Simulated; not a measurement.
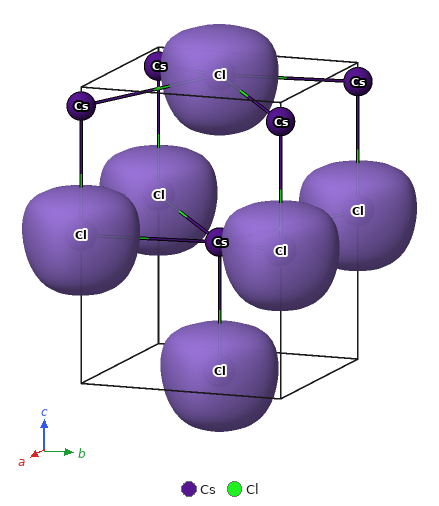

*CsCl. Isosurface of the ELF at 0.65 (purple), seen at an oblique angle. Core shells and regions of very low density are left out. Sticks mark near contacts.*

Space group I4mm; changed on purpose from its base cell (atom 1 (Cs) moved by (-0.450, +0.000) A along x and z); not relaxed (largest force 0.7 eV/Å).

Method: DFT r2SCAN, scalar-relativistic, plane waves, PAW.

In a PAW calculation such maps are meaningful between the atoms, not at the nuclei.

```
Cs Cl
1.0
     0.00000   -3.51000   -3.51000
     0.00000    3.51000   -3.51000
     7.02000    0.00000    0.00000
Cs Cl
2 2
Direct
  0.50000 0.50000 0.43590
  0.00000 0.00000 0.93590
  0.50000 0.50000 0.00000
  0.00000 0.00000 0.50000
```

Describe the localisation domains.

At this value the surface marks out two regions wrapped around Cl (the valence shell of each), counted in one cell of 4 atoms. Regions shared between cells count once. Profiles from the grid: Cs–Cl (3.06 Å): the ELF is about 0.10 at the midpoint: a largely ionic contact. Cs–Cl (3.54 Å): the ELF is about 0.05 at the midpoint (a closed-shell, largely ionic contact).

Run time: the r2SCAN single point behind this (2 atoms in its input) took 9.5 s of wall time on one thread of Intel Xeon Platinum 8259CL (Skylake/Cascade Lake), with a peak memory of 0.68 GiB. The command was `dft run input.yaml --threads 1 --pin off --max-ram 2560MiB --backend cpu --events-out ev --progress --plain --runs-dir out`. The host was shared, and the program was a development build.
